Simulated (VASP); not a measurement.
# Geometry relaxation of WTe₂ (part 1 of 2)

WTe₂ (12 atoms in the cell), computed with Kohn-Sham DFT of a periodic cell, PBE, VASP PAW PBE potentials, recommended (VASP 6.6.1).

The structure derives from an entry of the Crystallography Open Database. The run did not end well.

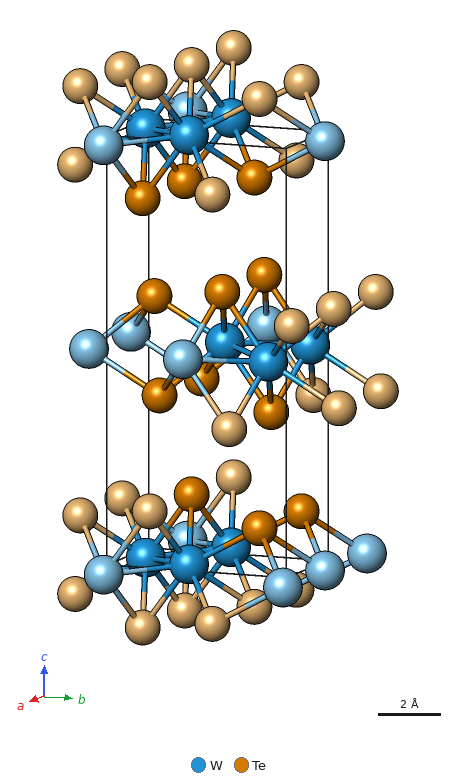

The structure as given in the input (ball-and-stick view of the cell of the calculation, seen slightly off an axis; neighbours outside the cell are drawn fainter). Near neighbours in the crystal (not all of them lie inside the picture): W has 6 Te at 2.71 to 2.82 Å and 2 W at 2.86 Å; Te has 3 W at 2.71 to 2.82 Å.

**INCAR**
```
  PREC = Accurate
  ENCUT = 600
  EDIFF = 1E-7
  ISMEAR = -1
  SIGMA = 0.05
  LREAL = F
  LASPH = T
  NELM = 60
  ALGO = Fast
  ISIF = 3
  LWAVE = F
  LCHARG = F
  GGA = PE
  IBRION = 2
  NSW = 40
  EDIFFG = -0.01
```

**KPOINTS**
```
regular mesh
0
Gamma
  8 5 2
```

**POSCAR**
```
Te2W
1.0
    3.4960000000      0.0000000000      0.0000000000
    0.0000000000      6.2820000000      0.0000000000
    0.0000000000      0.0000000000     14.0700000000
W Te
4 8
Direct
    0.0000000000      0.9005000000      0.5000000000
    0.5000000000      0.0995000000      0.0000000000
    0.5000000000      0.5414000000      0.5149000000
    0.0000000000      0.4586000000      0.0149000000
    0.5000000000      0.8002000000      0.3600000000
    0.0000000000      0.1998000000      0.8600000000
    0.0000000000      0.8517000000      0.1107000000
    0.5000000000      0.1483000000      0.6107000000
    0.5000000000      0.3559000000      0.1551000000
    0.0000000000      0.6441000000      0.6551000000
    0.0000000000      0.2941000000      0.4035000000
    0.5000000000      0.7059000000      0.9035000000
```

Command:
```bash
cat potpaw_PBE.64/W_sv/POTCAR potpaw_PBE.64/Te/POTCAR > POTCAR
mpirun -np 1 vasp_std > vasp.out
```

**OSZICAR**
```
N       E                     dE             d eps       ncg     rms          rms(c)
DAV:   1     0.109635858394E+04    0.10964E+04   -0.56217E+04  4200   0.173E+03
DAV:   2     0.169980649388E+01   -0.10947E+04   -0.10708E+04  4382   0.422E+02
DAV:   3    -0.770264680463E+02   -0.78726E+02   -0.76842E+02  4436   0.102E+02
DAV:   4    -0.803458134852E+02   -0.33193E+01   -0.32882E+01  4570   0.195E+01
DAV:   5    -0.804591684288E+02   -0.11335E+00   -0.11317E+00  5074   0.376E+00    0.388E+01
RMM:   6    -0.784117928867E+02    0.20474E+01   -0.61251E+00  3931   0.940E+00    0.171E+01
RMM:   7    -0.779207728275E+02    0.49102E+00   -0.25276E+00  3929   0.511E+00    0.391E+00
RMM:   8    -0.779584375393E+02   -0.37665E-01   -0.77088E-01  4511   0.254E+00    0.172E+00
RMM:   9    -0.779464438845E+02    0.11994E-01   -0.15494E-01  3859   0.157E+00    0.534E-01
RMM:  10    -0.779472927001E+02   -0.84882E-03   -0.33286E-02  4781   0.608E-01    0.175E-01
RMM:  11    -0.779477363468E+02   -0.44365E-03   -0.82533E-03  4810   0.302E-01    0.142E-01
RMM:  12    -0.779477665302E+02   -0.30183E-04   -0.16623E-03  4700   0.146E-01    0.738E-02
RMM:  13    -0.779477541575E+02    0.12373E-04   -0.52795E-04  4197   0.887E-02    0.305E-02
RMM:  14    -0.779477634775E+02   -0.93200E-05   -0.17934E-04  5573   0.468E-02    0.160E-02
RMM:  15    -0.779477654392E+02   -0.19617E-05   -0.29451E-05  5142   0.129E-02    0.111E-02
RMM:  16    -0.779477648969E+02    0.54227E-06   -0.10492E-05  4425   0.789E-03    0.445E-03
RMM:  17    -0.779477658190E+02   -0.92204E-06   -0.28071E-06  3735   0.383E-03    0.219E-03
RMM:  18    -0.779477658791E+02   -0.60158E-07   -0.98568E-07  2954   0.187E-03
   1 F= -.77947766E+02 E0= -.77938080E+02  d E =-.779478E+02
       N       E                     dE             d eps       ncg     rms          rms(c)
DAV:   1    -0.809084375325E+02   -0.29607E+01   -0.66846E+01  4058   0.498E+01    0.161E+01
RMM:   2    -0.786668274444E+02    0.22416E+01   -0.15368E+01  4145   0.145E+01    0.393E+00
RMM:   3    -0.779224314417E+02    0.74440E+00   -0.15265E+00  4041   0.449E+00    0.195E+00
RMM:   4    -0.778519197832E+02    0.70512E-01   -0.66725E-01  3880   0.292E+00    0.148E+00
RMM:   5    -0.778820605255E+02   -0.30141E-01   -0.30671E-01  4387   0.139E+00    0.106E+00
RMM:   6    -0.778583871472E+02    0.23673E-01   -0.12010E-01  4269   0.103E+00    0.358E-01
RMM:   7    -0.778624669056E+02   -0.40798E-02   -0.40691E-02  4520   0.587E-01    0.395E-01
RMM:   8    -0.778590039597E+02    0.34629E-02   -0.54506E-03  4285   0.312E-01    0.284E-01
RMM:   9    -0.778588617010E+02    0.14226E-03   -0.15635E-03  4889   0.125E-01    0.247E-01
RMM:  10    -0.778582460463E+02    0.61565E-03   -0.16082E-03  4102   0.106E-01    0.135E-01
RMM:  11    -0.778580722671E+02    0.17378E-03   -0.19544E-03  4801   0.934E-02    0.594E-02
RMM:  12    -0.778581023904E+02   -0.30123E-04   -0.27313E-04  5204   0.356E-02    0.816E-02
RMM:  13    -0.778581073276E+02   -0.49372E-05   -0.65360E-05  5334   0.157E-02    0.781E-02
RMM:  14    -0.778581067238E+02    0.60382E-06   -0.16572E-05  4606   0.758E-03    0.669E-02
RMM:  15    -0.778581122425E+02   -0.55187E-05   -0.47352E-05  5189   0.182E-02    0.447E-02
RMM:  16    -0.778581118137E+02    0.42880E-06   -0.57501E-06  4843   0.553E-03    0.451E-02
```

**Parts of OUTCAR**
```
PREC = Accurate
   ENCUT = 600
   EDIFF = 1E-7
   ISMEAR = -1
   LREAL = F
   LASPH = T
   NELM = 60
   ISIF = 3
   GGA = PE
   IBRION = 2
   NSW = 40
   EDIFFG = -0.01

 ion  position               nearest neighbor table
   1  0.000  0.901  0.500-   5 2.71   5 2.71  10 2.71   8 2.81   8 2.81  11 2.82   3 2.86   3 2.86

   2  0.500  0.099  0.000-   6 2.71   6 2.71   9 2.71   7 2.81   7 2.81  12 2.82   4 2.86   4 2.86

   3  0.500  0.541  0.515-  10 2.71  10 2.71   5 2.72   8 2.81  11 2.82  11 2.82   1 2.86   1 2.86

   4  0.000  0.459  0.015-   9 2.71   9 2.71   6 2.72   7 2.81  12 2.82  12 2.82   2 2.86   2 2.86

   5  0.500  0.800  0.360-   1 2.71   1 2.71   3 2.72  11 3.61  11 3.61  11 3.68  11 3.68
   6  0.000  0.200  0.860-   2 2.71   2 2.71   4 2.72  12 3.61  12 3.61  12 3.68  12 3.68
   7  0.000  0.852  0.111-   2 2.81   2 2.81   4 2.81  12 3.52  12 3.52   9 3.63   9 3.63   9 3.67
                             9 3.67
   8  0.500  0.148  0.611-   1 2.81   1 2.81   3 2.81  11 3.52  11 3.52  10 3.63  10 3.63  10 3.67
                            10 3.67
   9  0.500  0.356  0.155-   2 2.71   4 2.71   4 2.71   7 3.63   7 3.63   7 3.67   7 3.67
  10  0.000  0.644  0.655-   1 2.71   3 2.71   3 2.71   8 3.63   8 3.63   8 3.67   8 3.67
  11  0.000  0.294  0.404-   3 2.82   3 2.82   1 2.82   8 3.52   8 3.52   5 3.61   5 3.61   5 3.68
                             5 3.68
  12  0.500  0.706  0.904-   4 2.82   4 2.82   2 2.82   7 3.52   7 3.52   6 3.61   6 3.61   6 3.68
                             6 3.68

  LATTYP: Found a simple orthorhombic cell.
 ALAT       =     3.4960000000
 B/A-ratio  =     1.7969107551
 C/A-ratio  =     4.0245995423

  Lattice vectors:

 A1 = (   3.4960000000,   0.0000000000,   0.0000000000)
 A2 = (   0.0000000000,   6.2820000000,   0.0000000000)
 A3 = (   0.0000000000,   0.0000000000,  14.0700000000)

Analysis of symmetry for initial positions (statically):
=====================================================================
 Subroutine PRICEL returns:
 Original cell was already a primitive cell.

 Routine SETGRP: Setting up the symmetry group for a
 simple orthorhombic supercell.

 Subroutine GETGRP returns: Found  4 space group operations
 (whereof  2 operations were pure point group operations)
 out of a pool of  8 trial point group operations.

The static configuration has the point symmetry C_1h.
 The point group associated with its full space group is C_2v.

Analysis of symmetry for dynamics (positions and initial velocities):
=====================================================================
 Subroutine PRICEL returns:
 Original cell was already a primitive cell.

 Routine SETGRP: Setting up the symmetry group for a
 simple orthorhombic supercell.

 Subroutine GETGRP returns: Found  4 space group operations
 (whereof  2 operations were pure point group operations)
 out of a pool of  8 trial point group operations.

The dynamic configuration has the point symmetry C_1h.
 The point group associated with its full space group is C_2v.

 Subroutine INISYM returns: Found  4 space group operations
 (whereof  2 operations are pure point group operations),
 and found     1 'primitive' translations

----------------------------------------------------------------------------------------

                                     Primitive cell

  volume of cell :     309.0035

  direct lattice vectors                    reciprocal lattice vectors
     3.496000000  0.000000000  0.000000000     0.286041190  0.000000000  0.000000000
     0.000000000  6.282000000  0.000000000     0.000000000  0.159184973  0.000000000
     0.000000000  0.000000000 14.070000000     0.000000000  0.000000000  0.071073205

  length of vectors
     3.496000000  6.282000000 14.070000000     0.286041190  0.159184973  0.071073205

  position of ions in fractional coordinates (direct lattice)
     0.000000000  0.900500000  0.500000000
     0.500000000  0.099500000  0.000000000
     0.500000000  0.541400000  0.514900000
     0.000000000  0.458600000  0.014900000
     0.500000000  0.800200000  0.360000000
     0.000000000  0.199800000  0.860000000
     0.000000000  0.851700000  0.110700000
     0.500000000  0.148300000  0.610700000
     0.500000000  0.355900000  0.155100000
     0.000000000  0.644100000  0.655100000
     0.000000000  0.294100000  0.403500000
     0.500000000  0.705900000  0.903500000

  ion indices of the primitive-cell ions
   primitive index   ion index
                 1           1
                 2           2
                 3           3
                 4           4
                 5           5
                 6           6
                 7           7
                 8           8
                 9           9
                10          10
                11          11
                12          12

----------------------------------------------------------------------------------------

 KPOINTS: regular mesh

Automatic generation of k-mesh.
 Grid dimensions read from file:
 generate k-points for:    8    5    2

 Generating k-lattice:

  Cartesian coordinates                     Fractional coordinates (reciprocal lattice)
     0.035755149  0.000000000  0.000000000     0.125000000  0.000000000  0.000000000
     0.000000000  0.031836995  0.000000000     0.000000000  0.200000000  0.000000000
     0.000000000  0.000000000  0.035536603     0.000000000  0.000000000  0.500000000

  Length of vectors
     0.035755149  0.031836995  0.035536603

  Shift w.r.t. Gamma in fractional coordinates (k-lattice)
     0.000000000  0.000000000  0.000000000

 Subroutine IBZKPT returns following result:
 ===========================================

 Found     30 irreducible k-points:

 Following reciprocal coordinates:
            Coordinates               Weight
  0.000000  0.000000  0.000000      1.000000
  0.125000  0.000000  0.000000      2.000000
  0.250000  0.000000  0.000000      2.000000
  0.375000  0.000000  0.000000      2.000000
  0.500000  0.000000  0.000000      1.000000
  0.000000  0.200000  0.000000      2.000000
  0.125000  0.200000  0.000000      4.000000
  0.250000  0.200000  0.000000      4.000000
  0.375000  0.200000  0.000000      4.000000
  0.500000  0.200000  0.000000      2.000000
  0.000000  0.400000  0.000000      2.000000
  0.125000  0.400000  0.000000      4.000000
  0.250000  0.400000  0.000000      4.000000
  0.375000  0.400000  0.000000      4.000000
  0.500000  0.400000  0.000000      2.000000
  0.000000  0.000000  0.500000      1.000000
  0.125000  0.000000  0.500000      2.000000
  0.250000  0.000000  0.500000      2.000000
  0.375000  0.000000  0.500000      2.000000
  0.500000  0.000000  0.500000      1.000000
  0.000000  0.200000  0.500000      2.000000
  0.125000  0.200000  0.500000      4.000000
  0.250000  0.200000  0.500000      4.000000
  0.375000  0.200000  0.500000      4.000000
 [... further k-points ...]
   k-points           NKPTS =     30   k-points in BZ     NKDIM =     30   number of bands    NBANDS=     62
   number of dos      NEDOS =    301   number of ions     NIONS =     12
   total plane-waves  NPLWV = 156800
   dimension x,y,z NGX =    28 NGY =   50 NGZ =  112
   dimension x,y,z NGXF=    56 NGYF=  100 NGZF=  224
   ions per type =               4   8
   NGX,Y,Z   is equivalent  to a cutoff of  13.31, 13.23, 13.23 a.u.
   NGXF,Y,Z  is equivalent  to a cutoff of  26.63, 26.46, 26.47 a.u.
 SYSTEM =  unknown system
   PREC   = accura    normal or accurate (medium, high low for compatibility)
   ISTART =      0    job   : 0-new  1-cont  2-samecut
   ICHARG =      2    charge: 1-file 2-atom 10-const
   ISPIN  =      1    spin polarized calculation?
   LNONCOLLINEAR =      F non collinear calculations
   LSORBIT =      F    spin-orbit coupling
   LASPH  =      T    aspherical Exc in radial PAW
   ENCUT  =  600.0 eV  44.10 Ry    6.64 a.u.   6.98 12.55 28.10*2*pi/ulx,y,z
   NELM   =     60;   NELMIN=  2; NELMDL= -5     # of ELM steps
   EDIFF  = 0.1E-06   stopping-criterion for ELM
   LREAL  =      F    real-space projection
   EDIFFG = -.1E-01   stopping-criterion for IOM
   NSW    =     40    number of steps for IOM
   IBRION =      2    ionic relax: 0-MD 1-quasi-New 2-CG
   NFREE  =      1    steps in history (QN), initial steepest desc. (CG)
   ISIF   =      3    stress and relaxation
   ISYM   =      2    0-nonsym 1-usesym 2-fastsym
   POTIM  = 0.5000    time-step for ionic-motion
   TEBEG  =    0.0;   TEEND  =   0.0 temperature during run
   PSTRESS=    0.0 pullay stress
   NELECT =     104.0000    total number of electrons
   NUPDOWN=      -1.0000    fix difference up-down
   EMIN   =  10.00;   EMAX   =-10.00  energy-range for DOS
   EFERMI =   0.00;   METHOD = LEGACY
   ISMEAR =    -1;   SIGMA  =   0.05  broadening in eV -4-tet -1-fermi 0-gaus
   EFERMI_NEDOS =   21; number of points for ismear=-14 and -15
   IALGO  =     68    algorithm
   IMIX   =      4    mixing-type and parameters
     AMIX     =   0.40;   BMIX     =  1.00
     AMIX_MAG =   1.60;   BMIX_MAG =  1.00
  volume/ion in A,a.u.               =      25.75       173.77
  Fermi-wavevector in a.u.,A,eV,Ry     =   1.138758  2.151941 17.643626  1.296770
  Thomas-Fermi vector in A             =   2.275462
   LORBIT       =      0    0 simple, 1 ext, 2 COOP (PROOUT), +10 PAW based schemes
   GGA     = PE    functional components
   LHFCALC =     F    Hartree Fock is set to
   AEXX    =    0.0000 exact exchange contribution
   IVDW    =     0    specifies the selected vdW correction
   LEPSILON=     F    determine dielectric tensor
   LRPA    =     F    only Hartree local field effects (RPA)
 conjugate gradient relaxation of ions
 non-spin polarized calculation
 RMM-DIIS sequential band-by-band and
  energy-cutoff  :      600.00
  volume of cell :      309.00
 maximum number of plane-waves:     10356
 NGX is ok and might be reduce to    28
   NGX = 13   NGY = 25   NGZ = 57

--------------------------------------- Ionic step        1  -------------------------------------------

 number of electron     103.9999989 magnetization

 Free energy of the ion-electron system (eV)
  ---------------------------------------------------
  ext. energy  EPLUGINS =         0.00000000
  ---------------------------------------------------
  free energy    TOTEN  =       -77.94776588 eV

  energy without entropy =      -77.92839415  energy(sigma->0) =      -77.93808001

 E-fermi :   7.8687     XC(G=0): -10.3378     alpha+bet :-13.0197

 val. band max:        7.8393334839   @ k =   0.0000   0.0000   0.0000
 cond. band min:       7.8694220249   @ k =   0.1250   0.0000   0.0000
 fundamental gap:      0.0300885410
 Fermi energy:         7.8687230193
```

Cost: the PBE cell relaxation behind this (12 atoms in its input) was stopped at its time limit after 26 min of wall time on one MPI rank of Intel Xeon 6975P-C (Granite Rapids). The host was shared with other jobs.
